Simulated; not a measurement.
**What a change does: single-point calculation on Cu**

System: Cu (I4/mmm, 1 atom in the cell).
Method of run A: DFT LDA, scalar-relativistic, plane waves, PAW, PAW set soft_1, no spin polarisation.

The structure derives from a Materials Project entry. Text and figures count atoms from 1; the logs count them from 0 in places.

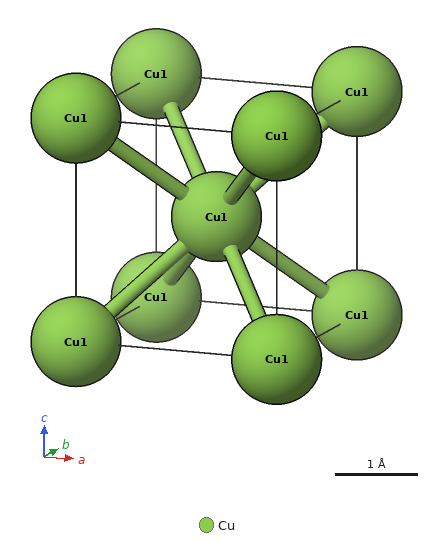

Fig. 1: The structure (ball-and-stick view of the cell 2 times as large as that of the calculation, set on its symmetry axes, seen slightly off an axis; atoms are numbered from 1 in the order of the input).

**Input file, run A**
```yaml
crystal:
  lattice:
    - [-1.3335799698, 1.3335799698, 1.41346141]
    - [1.3335799698, -1.3335799698, 1.41346141]
    - [1.3335799698, 1.3335799698, -1.41346141]
  atoms:
    - { symbol: Cu, position: [0.0, 0.0, 0.0] }
basis:
  ecutwfc: 520.0
kpoints:
  mp_grid: { grid: [24, 24, 24] }
hamiltonian:
  xc: lda
  pseudopotentials: { kind: paw, paw: { folder: soft_1 } }
scf:
  occupations: { method: gaussian, width: 0.15 }
output:
  forces: true
  stress: true
  eigenvalues: true
```

Launched with:
```bash
dft run input.yaml --threads 1 --pin off --max-ram 2048MiB --backend cpu --events-out ev --progress --plain --runs-dir out
```

Hardware: 1 thread of AMD EPYC (Zen 5), 32 GiB of memory available, shared host.

**Output, shortened to warnings, some set-up lines, iterations and results (run A)**
```
Warning: [file] the record states the generating functional pbe (its physics header spells it `PBE`), which answers neither for hamiltonian.xc's functional nor for the lda family's — results may be inconsistent (PPs are generated against a specific XC)
Basis set: ecut = 520 eV, 273 PW (Γ)
Symmetry: 16 space group operations
k-points: 1063 of 13824
Initial density: superposition of atomic densities (chi_scale 0.1, normalization cell)
[...]
SCF iter   1: F=—  HF=-6556.825116 eV  |F-HF|=—  |Δ(HF+E_count)|=         —  Δρ=3.15e-1  dr2=5.67e0  ethr=3.10e-3  ⟨swp⟩=5.0  Hψ=79178  notcnv=0
SCF iter   2: F=—  HF=-6555.667907 eV  |F-HF|=—  |Δ(HF+E_count)|=    1.16e0  Δρ=1.92e-2  dr2=2.57e-2  ethr=3.10e-3  ⟨swp⟩=2.4  Hψ=35605  notcnv=0  defer=389
SCF iter   3: F=—  HF=-6555.643203 eV  |F-HF|=—  |Δ(HF+E_count)|=   2.47e-2  Δρ=1.75e-2  dr2=2.12e-2  ethr=1.35e-4  ⟨swp⟩=2.3  Hψ=34286  notcnv=0  defer=393
SCF iter   4: F=—  HF=-6555.638565 eV  |F-HF|=—  |Δ(HF+E_count)|=   4.64e-3  Δρ=9.77e-4  dr2=5.20e-5  ethr=1.11e-4  ⟨swp⟩=1.0  Hψ=14983  notcnv=0  defer=393
SCF iter   5: F=—  HF=-6555.638557 eV  |F-HF|=—  |Δ(HF+E_count)|=   8.36e-6  Δρ=9.25e-5  dr2=9.86e-8  ethr=2.74e-7  ⟨swp⟩=2.4  Hψ=20922  notcnv=0  defer=393
SCF iter   6: F=-6555.638557 eV  HF=-6555.638557 eV  |F-HF|=1.78e-10  |Δ(HF+E_count)|=   2.90e-7  Δρ=1.20e-5  dr2=1.77e-9  ethr=5.19e-10  ⟨swp⟩=7.1  Hψ=70378  notcnv=0
SCF 1 converged in 6 iterations: F = -6555.638557 eV  dr2 = 1.77e-9
SCF converged after 6 iterations
Free energy (F): -6555.638557 eV
Harris-Foulkes:  -6555.638557 eV  (|F-HF|=1.78e-10)
Internal energy: -6555.634988 eV  (E = F + TS)
E sigma→0 (E₀):  -6555.636773 eV
Entropy (-TS):   -0.003570 eV (-3.570 meV/atom)
Fermi energy:    19.625736 eV
--- Per-component energies (eV) ---
  E_band       = -311.546593
  E_kinetic    = 266.096355
  E_local      = -4205.155152  (includes V_loc(G=0)·N_el)
  E_nonlocal   = 892.816016
  E_hartree    = 1784.173300
  E_xc         = -70.457327
  E_vxc        = -91.356073  (∫ρ·V_xc dr)
  E_paw        = -1745.401910  (= ΣΔE_a)
  E_vpaw       = -742.296370  (= ΣTr[D̂ρ^β])
  E_aug_tail   = 0.000309  (compensation charges beyond the density's cutoff)
  E_ewald      = -3478.156240
  E_core_change = 0.449661  (= ΣΔE_core)
  E_smearing   = -0.003570  (= −TS)
  E_closure    = -0.000000  (closes the sum)
  Σ components = -6555.638557   (vs F -6555.638557, Δ=0.00e0)
--- Forces (eV/Å), atoms counted from 1 ---
  atom   1  Cu    -0.00000000    -0.00000000    -0.00000000
  max |Σ_I F_I| component: 7.40e-32 eV/Å
--- Stress (GPa, compression-positive) ---
       18.605489       0.000000       0.000000
        0.000000      18.605489      -0.000000
        0.000000      -0.000000      19.721501
  P = ⅓ Tr σ = 18.9775 GPa (189.775 kbar)
```

The input of run B differs as follows (lines with − go, lines with + come):
```diff
-    - [-1.3335799698, 1.3335799698, 1.41346141]
-    - [1.3335799698, -1.3335799698, 1.41346141]
-    - [1.3335799698, 1.3335799698, -1.41346141]
+    - [-1.3662536384, 1.3662536384, 1.4051918671]
+    - [1.3662536384, -1.3662536384, 1.4051918671]
+    - [1.3662536384, 1.3662536384, -1.4051918671]
-basis:
-  ecutwfc: 520.0
+  n_extra_bands: 32
```

Predict how the results change.

With the same functional and potentials, run B lies 34.2 meV per atom lower (other lines of the input change too). The pressure goes from 18.98 to 8.30 GPa. The volume per atom goes from 10.06 to 10.49 Å³. The SCF takes 7 iterations against 6. The plane waves at Γ go from 273 to 201. On the same kind of shared host run B took about 1.9 times as long.

**Output, shortened to warnings, some set-up lines, iterations and results (run B)**
```
Warning: [file] the record states the generating functional pbe (its physics header spells it `PBE`), which answers neither for hamiltonian.xc's functional nor for the lda family's — results may be inconsistent (PPs are generated against a specific XC)
Basis set: ecut = 420 eV, 201 PW (Γ)
Symmetry: 16 space group operations
k-points: 1063 of 13824
Initial density: superposition of atomic densities (chi_scale 0.1, normalization cell)
[...]
SCF iter   1: F=—  HF=-6556.850050 eV  |F-HF|=—  |Δ(HF+E_count)|=         —  Δρ=3.10e-1  dr2=5.78e0  ethr=3.10e-3  ⟨swp⟩=5.0  Hψ=157638  notcnv=0  defer=23605
SCF iter   2: F=—  HF=-6555.697211 eV  |F-HF|=—  |Δ(HF+E_count)|=    1.15e0  Δρ=2.58e-2  dr2=5.20e-2  ethr=3.10e-3  ⟨swp⟩=2.0  Hψ=59758  notcnv=0  defer=27842
SCF iter   3: F=—  HF=-6555.676758 eV  |F-HF|=—  |Δ(HF+E_count)|=   2.05e-2  Δρ=1.76e-2  dr2=2.21e-2  ethr=2.74e-4  ⟨swp⟩=1.2  Hψ=48026  notcnv=0  defer=27840
SCF iter   4: F=—  HF=-6555.672754 eV  |F-HF|=—  |Δ(HF+E_count)|=   4.00e-3  Δρ=8.16e-4  dr2=2.98e-5  ethr=1.16e-4  ⟨swp⟩=1.0  Hψ=18020  notcnv=0  defer=27840
SCF iter   5: F=—  HF=-6555.672763 eV  |F-HF|=—  |Δ(HF+E_count)|=   9.62e-6  Δρ=1.27e-4  dr2=3.04e-7  ethr=1.57e-7  ⟨swp⟩=2.1  Hψ=21680  notcnv=0  defer=27840
SCF iter   6: F=—  HF=-6555.672764 eV  |F-HF|=—  |Δ(HF+E_count)|=   1.11e-6  Δρ=1.36e-5  dr2=1.51e-8  ethr=5.26e-10  ⟨swp⟩=11.8  Hψ=286115  notcnv=0
SCF iter   7: F=-6555.672764 eV  HF=-6555.672764 eV  |F-HF|=1.04e-10  |Δ(HF+E_count)|=   7.35e-9  Δρ=2.03e-6  dr2=2.48e-10  ethr=7.97e-11  ⟨swp⟩=3.0  Hψ=68925  notcnv=0
SCF 1 converged in 7 iterations: F = -6555.672764 eV  dr2 = 2.48e-10
SCF converged after 7 iterations
Free energy (F): -6555.672764 eV
Harris-Foulkes:  -6555.672764 eV  (|F-HF|=1.04e-10)
Internal energy: -6555.668966 eV  (E = F + TS)
E sigma→0 (E₀):  -6555.670865 eV
Entropy (-TS):   -0.003798 eV (-3.798 meV/atom)
Fermi energy:    18.575586 eV
--- Per-component energies (eV) ---
  E_band       = -328.470227
  E_kinetic    = 265.113725
  E_local      = -4284.990565  (includes V_loc(G=0)·N_el)
  E_nonlocal   = 892.459641
  E_hartree    = 1815.690317
  E_xc         = -70.027382
  E_vxc        = -90.791043  (∫ρ·V_xc dr)
  E_paw        = -1745.075922  (= ΣΔE_a)
  E_vpaw       = -741.644972  (= ΣTr[D̂ρ^β])
  E_aug_tail   = 0.001000  (compensation charges beyond the density's cutoff)
  E_ewald      = -3429.289441
  E_core_change = 0.449661  (= ΣΔE_core)
  E_smearing   = -0.003798  (= −TS)
  E_closure    = 0.000000  (closes the sum)
  Σ components = -6555.672764   (vs F -6555.672764, Δ=0.00e0)
--- Forces (eV/Å), atoms counted from 1 ---
  atom   1  Cu     0.00000000     0.00000000     0.00000000
  max |Σ_I F_I| component: 4.62e-33 eV/Å
--- Stress (GPa, compression-positive) ---
        8.162281       0.000000       0.000000
        0.000000       8.162281       0.000000
        0.000000      -0.000000       8.560541
  P = ⅓ Tr σ = 8.2950 GPa (82.950 kbar)
```

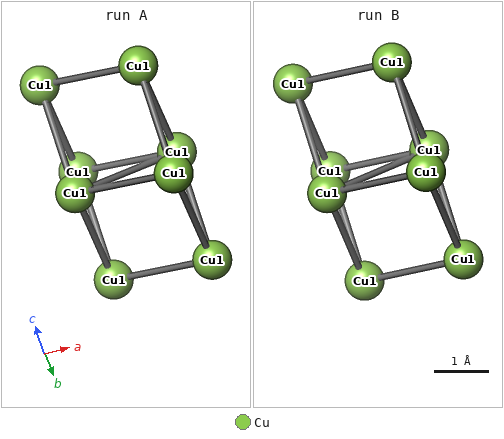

Fig. 2: The two input geometries at one scale (ball-and-stick view of the cell of the calculation, seen at an oblique angle). No atom moves by more than 0.005 Å relative to the cell. The drawn cell changes as follows: a = b = c 2.357 → 2.389 Å (+1.4 %), α 111.1° → 110.2°, β 111.1° → 110.2°, γ 106.3° → 107.9°; the volume changes by +4.3 %. Among the contacts that change: Cu1–Cu1 2.357 → 2.389 Å.

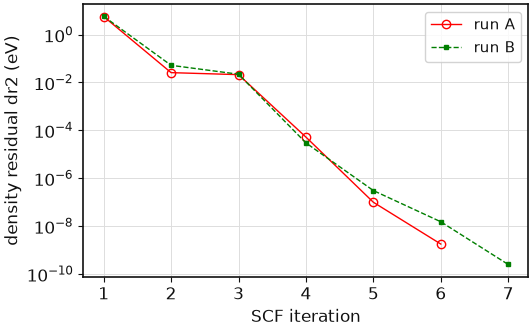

Fig. 3: Convergence of the two runs: density residual dr2 against the SCF iteration. Run A takes 6 iterations in all, and run B takes 7.

**The two runs side by side**

```tsv
quantity	run A	run B
outcome	converged	converged
free energy per atom (eV)	−6555.6386	−6555.6728
energy per atom, smearing taken to zero (eV)	−6555.6368	−6555.6709
gap on the mesh (eV)	0.00	0.00
pressure (GPa)	18.98	8.30
volume per atom (Å³)	10.06	10.49
largest force (eV/Å)	0.000	0.000
SCF iterations	6	7
irreducible k-points	1063	1063
plane waves at Γ	273	201
wall time (shared host)	3.8 s	7.1 s
```

For both runs: Warnings: the PAW datasets were made with another functional. For run A: The cell is under a pressure of 19.0 GPa at this level, so it is not at its equilibrium volume. For run B: The cell is under a pressure of 8.3 GPa at this level, so it is not at its equilibrium volume.
